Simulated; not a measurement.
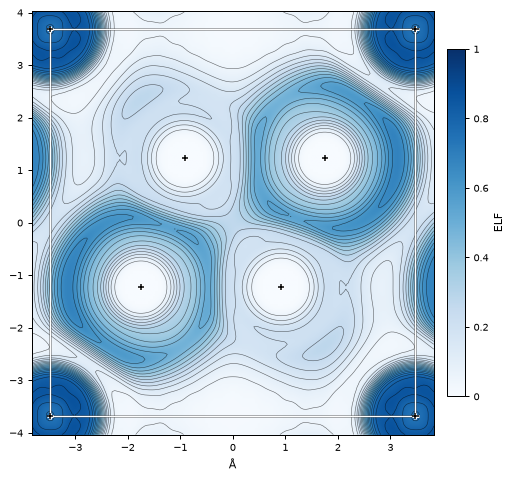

The ELF on a plane through atoms (crosses mark nuclei in the plane).

These are results of an electronic-structure code, DFT PBEsol, scalar-relativistic, plane waves, PAW, not measurements.

Candidates:
A. CaZn2Sb2, a = 4.25 Å, b = 4.25 Å, c = 6.95 Å, α = 90.00°, β = 90.00°, γ = 120.00°. Space group P-3m1; changed on purpose from its base cell (volume × 0.88, shape and atoms relaxed); computed pressure about 8 GPa in this cell.
B. NbRh, a = 4.52 Å, b = 2.80 Å, c = 4.86 Å, α = 90.00°, β = 90.00°, γ = 90.00°. Space group Pmma; computed without spin polarisation.

Which system is this?

Candidate A: CaZn2Sb2 on the (110) plane of the conventional cell, which holds Ca, Zn and Sb. Zn–Sb (2.59 Å): the ELF reaches about 0.55 near the midpoint. Ca–Sb (3.00 Å): the ELF peaks at about 0.60 in the valence shell of Sb, 1.3 Å from its nucleus, and is about 0.40 at the midpoint.

Of two timed runs behind this (inputs of 4 to 5 atoms), the shorter took 1.8 min of wall time and the longer 2.2 min, on 1 to 2 threads of Intel Xeon at 2.5 GHz (Skylake/Cascade Lake) or virtual AMD Turin (Zen 5). The hosts were shared, so the times are rough. The program was a development build.
